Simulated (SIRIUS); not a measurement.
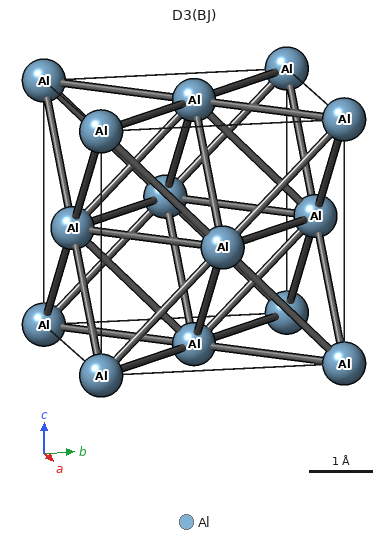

Solid Al (set up in Fm-3m), relaxed (cell and atoms) with several dispersion corrections. The picture shows the result with D3(BJ). A ball-and-stick model of the conventional cell (4 times the calculation's cell), seen slightly off an axis. Lengths and directions refer to the drawn axes.

Computed with SIRIUS 7.12.0: BLYP, dojo-sr-pbe-0.4.1-standard. Settings: plane-wave cutoff 557.3 eV; k-point mesh 11 × 11 × 11; occupations fermi-dirac; smearing width 0.05 eV; optimiser BFGS; no spin polarisation.

| dispersion correction | volume (Å³/atom) | a (Å) |
| --- | --- | --- |
| D3(BJ) | 15.767 | 3.981 |
| D3 | 16.727 | 4.060 |
| D4 | 16.133 | 4.011 |
| none | ? | ? |

> One row is withheld. What does the calculation give there?

With none the volume is the largest of the series, above D3 (16.727). The calculation gives 17.692 Å³/atom (a = 4.136 Å). In order of volume: D3(BJ) < D4 < D3 < none; the spread is 12.2 %.

Wall time of the runs: BLYP+D3 cell relaxation, 7.3 s; BLYP+D3(BJ) cell relaxation, 8.1 s; BLYP+D4 cell relaxation, 9 s; BLYP cell relaxation, 10 s. They ran on one thread of AMD EPYC 9R45 (Zen 5). Each time covers all that its run computed. The hosts were shared with other jobs.
